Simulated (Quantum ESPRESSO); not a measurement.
# Energy of SbPt along an even scaling of the cell

System: SbPt (P6₃/mmc, 4 atoms in the cell).
Method: Kohn-Sham DFT of a periodic cell, PBE, SSSP 1.3 efficiency PBE, no spin polarisation (Quantum ESPRESSO 7.5).

The 7 runs differ only in the geometry, by an even scaling of the cell at fixed fractional positions. The structure derives from an entry of the Crystallography Open Database.

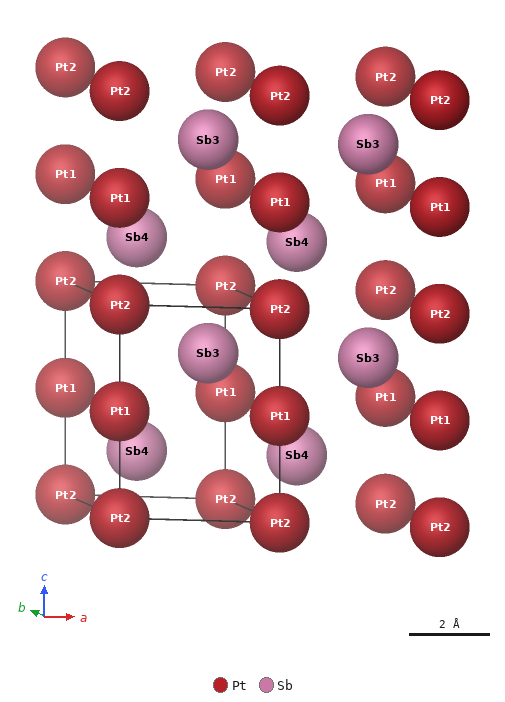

Figure 1. The structure of run 4 (spheres-only view of the cell of the calculation, repeated 2 × 1 × 2, seen slightly off an axis; atoms are numbered from 1 in the order of the input).

## Input of run 4
```
&CONTROL
  calculation = 'scf'
  prefix = 'pwscf'
  outdir = './tmp'
  pseudo_dir = './pseudo'
  tprnfor = .true.
  tstress = .true.
  disk_io = 'low'
/
&SYSTEM
  ibrav = 0
  nat = 4
  ntyp = 2
  ecutwfc = 55
  ecutrho = 440
  nbnd = 42
  occupations = 'smearing'
  smearing = 'fd'
  degauss = 0.00367493
/
&ELECTRONS
  conv_thr = 8d-10
  electron_maxstep = 120
  mixing_beta = 0.5
/
ATOMIC_SPECIES
Pt   195.0840 pt_pbe_v1.4.uspp.F.UPF
Sb   121.7600 sb_pbe_v1.4.uspp.F.UPF
CELL_PARAMETERS angstrom
   4.1200000000    0.0000000000    0.0000000000
  -2.0600000000    3.5680246636    0.0000000000
   0.0000000000    0.0000000000    5.4700000000
ATOMIC_POSITIONS crystal
Pt     0.0000000000    0.0000000000    0.5000000000
Pt     0.0000000000    0.0000000000    0.0000000000
Sb     0.6666666667    0.3333333333    0.7500000000
Sb     0.3333333333    0.6666666667    0.2500000000
K_POINTS automatic
8 8 5 0 0 0
```

## File pp_density.in of run 4
```
&INPUTPP
  prefix = 'pwscf'
  outdir = './tmp'
  filplot = 'density.dat'
  plot_num = 0
/
&PLOT
  nfile = 1
  filepp(1) = 'density.dat'
  iflag = 3
  output_format = 6
  fileout = 'density.cube'
/
```

## File pp_potential.in of run 4
```
&INPUTPP
  prefix = 'pwscf'
  outdir = './tmp'
  filplot = 'potential.dat'
  plot_num = 11
/
&PLOT
  nfile = 1
  filepp(1) = 'potential.dat'
  iflag = 3
  output_format = 6
  fileout = 'potential.cube'
/
```

Command:
```bash
OMP_NUM_THREADS=2 pw.x -in pw.in > pw.out
OMP_NUM_THREADS=2 pp.x -in pp_density.in > pp_density.out
OMP_NUM_THREADS=2 pp.x -in pp_potential.in > pp_potential.out
```

Run 5 has the same physical settings and fractional positions; its lattice vectors (Å) are:
```
   4.147286    0.000000    0.000000
  -2.073643    3.591655    0.000000
   0.000000    0.000000    5.506226
```

## Results, with one run withheld

```tsv
run	volume per atom (Å³)	free energy per atom, from the lowest run given (meV)	pressure (GPa)
1	18.896	154.60	21.61
2	19.299	105.95	17.10
3	19.701	67.95	13.12
4	20.103	39.32	9.61
5	20.505	?	?
6	20.907	6.15	3.67
7	21.309	0.00	1.13
```

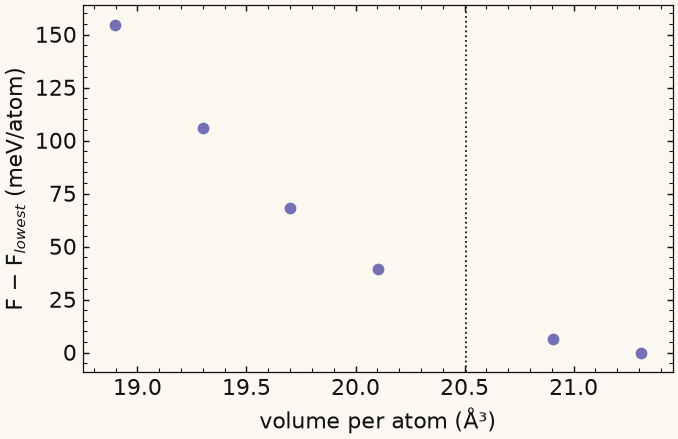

Figure 2. Free energy per atom of the runs given; the dotted line marks run 5.

What should run 5 give?

A cubic polynomial in V^(−2/3) (the Birch–Murnaghan form), fitted to the 6 runs given, misses them by at most 0.02 meV per atom. With x = V^(−2/3) − 0.13569 Å⁻², it reads F = 45.361 + 14491 x + 1.1639e+06 x² + 4.236e+06 x³ (meV per atom). At run 5 it gives 19.01 meV per atom, and the run itself gives 19.02. The slope of the fit gives a pressure −dF/dV of 6.55 GPa there, and the run prints 6.48 GPa. The two needn't agree exactly: the fit is approximate, and the printed stress carries an error of its own. The fit has no minimum inside this range.

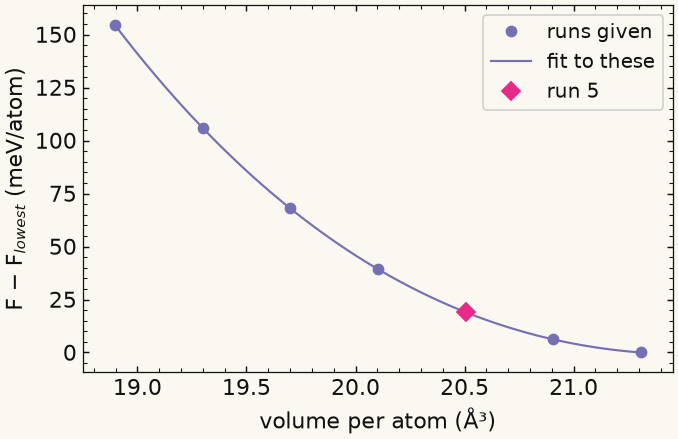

Figure 3. The fit and the withheld run.

## Some lines of the output (run 5)
```
[...]
     total energy              =    -789.07460643 Ry
     total energy              =    -790.85510517 Ry
     total energy              =    -791.40333417 Ry
     total energy              =    -791.40547599 Ry
     total energy              =    -791.40593861 Ry
     total energy              =    -791.40612820 Ry
     total energy              =    -791.40616002 Ry
     total energy              =    -791.40616025 Ry
     total energy              =    -791.40616050 Ry
     the Fermi energy is    16.3302 ev
!    total energy              =    -791.40616051 Ry
     The total energy is F=E-TS. E is the sum of the following terms:
     Computing stress (Cartesian axis) and pressure
          total   stress  (Ry/bohr**3)                   (kbar)     P=       64.84
```

Notes on the run: negative rho. Spin–orbit coupling is left out, which matters for Pt.

Cost: 7 timed runs behind this (PBE single point; inputs of 4 atoms) needed 2.4 to 2.8 min of wall time each (median 2.6 min), on 2 threads of Arm Neoverse V1. The hosts were shared with other jobs.
